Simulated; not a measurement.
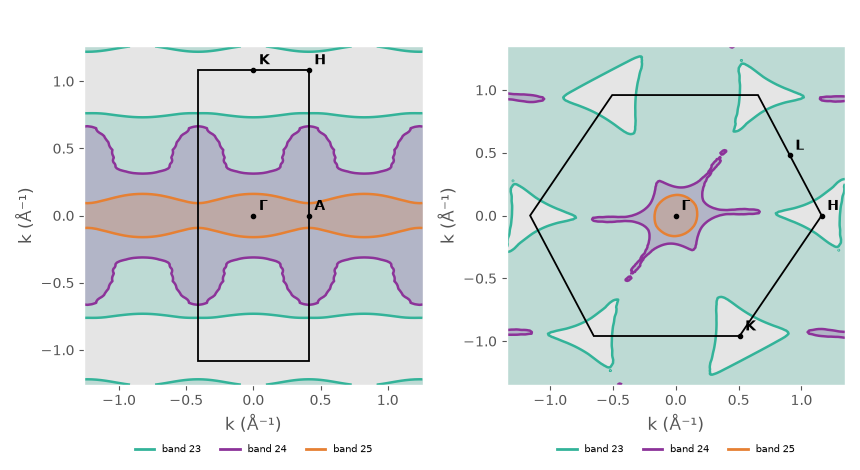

TiI2 in space group P-3m1: cuts through the Fermi surface in the plane through Γ, A and K and the plane through Γ, H and L, filled states shaded.

All numbers here come from DFT LDA, scalar-relativistic, plane waves, PAW; levels and slopes on a dense k mesh at the converged density. No spin polarisation. Mesh 30×30×12, interpolated with the band slopes. The geometry was not relaxed (residual pressure −4 GPa, largest force 0.5 eV/Å). The cell comes from a database of computed structures, not from a measurement.

Question: For each band, say where it is filled and where empty.

Answer:
```tsv
band	Γ	A	K	H	L
band 23	filled	filled	empty	empty	filled
band 24	filled	filled	empty	empty	empty
band 25	filled	filled	empty	empty	empty
```

Question: What are the full three-dimensional sheets?

Answer: Band 23: two open hole tubes parallel to Γ–A; mean Fermi speed 3.8 × 10⁵ m/s; weight Ti (80 %) and I (20 %).
Band 24: one open electron tube parallel to Γ–A.
Band 25: one open electron tube parallel to Γ–A; mean Fermi speed 2.2 × 10⁵ m/s; weight Ti (85 %) and I (15 %).
Weights are shares of the states' density in the atoms' Voronoi cells.

No Hubbard term was used and no spin, so a compound that is really a magnetic or Mott insulator can come out metallic. Spin-orbit coupling is left out; with I it can split, shift or remove sheets. A magnetic state wasn't tried and may lie lower. Necks and pockets thinner than about two mesh steps aren't resolved, so separate pockets may in truth be joined.

Timing: the run behind this (3 atoms in its input) took 3.9 min (wall time) on one thread of Arm Neoverse N1, with a peak memory of 1.4 GiB. The command was `dft run input.yaml --threads 1 --pin off --max-ram 3072MiB --backend cpu --events-out ev --progress --plain --runs-dir out`. The host was shared, and the program was a development build.
